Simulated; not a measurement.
## Electronic structure of GaAs in real space

Input

```
crystal:
  lattice:
    - [2.675063, 0.0, 0.0]
    - [0.0, 5.269478, 0.0]
    - [0.0, 0.0, 2.8221]
  atoms:
    - { symbol: As, position: [0.0, 0.0, 0.000613] }
    - { symbol: Ga, position: [0.0, 0.5, 0.649387] }
hamiltonian:
  xc: pbe0
  pseudopotentials: { kind: paw }
kpoints:
  mp_grid: { grid: [5, 3, 5] }
scf:
  occupations: { method: fermi_dirac, width: 0.05 }
output:
  forces: true
  stress: true
  eigenvalues: true
  write_density: true
  write_potential: true
  elf: true
  volumetric_format: npy
relax:
  f_tol: 0.01
  max_steps: 40
  cell: { stress_tol: 0.05 }
```

Below, planes, directions and counts refer to the conventional cell (a = 2.53 Å, b = 5.09 Å, c = 2.96 Å, α = 90.00°, β = 90.00°, γ = 90.00°).

The fields are those of the run's last geometry, not of the input's.

Space group Pmm2; a cell that goes back to a database of computed crystals (as listed there, or changed since), not necessarily the ambient phase.

All numbers below come from Kohn-Sham DFT of a periodic cell, PBE0, built-in PAW.

The density is the valence pseudo-density of a PAW calculation; it isn't the true density close to the nuclei.

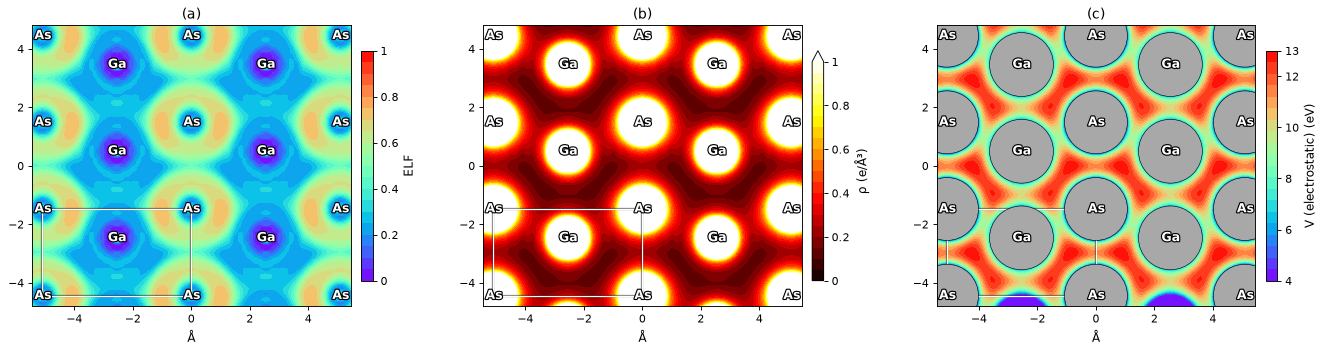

Figure 1. (a) ELF; (b) valence pseudo-density; (c) electrostatic potential energy of an electron on the (100) plane of the conventional cell. Grey discs cover the atomic cores in the potential map.

### Describe what can be read from this map.

- The section cuts through As and Ga sites.
- Ga–As (2.73 Å): the density is about 0.3 e/Å³ at the midpoint; the ELF peaks at about 0.70 between the atoms.
- Between the atoms the lowest density in this plane is 0.13 e/Å³.
- The features right at Ga lie inside the PAW spheres, where the map follows smoothed inner orbitals and isn't to be read closely.
- Outside the cores the potential energy rises away from the atoms and is highest about 1.7 Å from the nearest atoms; its zero is arbitrary.

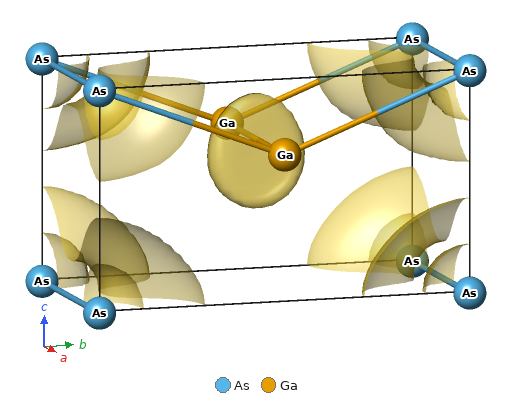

Figure 2. Isosurface of the ELF at 0.55 (yellow), seen slightly off an axis. Core shells and regions of very low density are left out. Sticks mark near contacts.

### Where are the electrons localised?

The ELF exceeds this value in one region between bonded Ga–Ga atoms and channels that run through the cell in one direction, counted in one cell of 2 atoms. Regions shared between cells count once.


As–As (2.53 Å): the ELF peaks at about 0.65 between the atoms. Ga–Ga (2.53 Å): the ELF peaks at about 0.70 between the atoms.

### Metal or insulator at this level of theory?

It is gapless in this calculation (a metal or semimetal).

The PBE0 cell relaxation behind this (2 atoms in its input) took 52 s (wall time) on one NVIDIA H100 GPU, with 2 threads of AMD EPYC 7R13 (Zen 3). The host was shared, and the program was a development build.
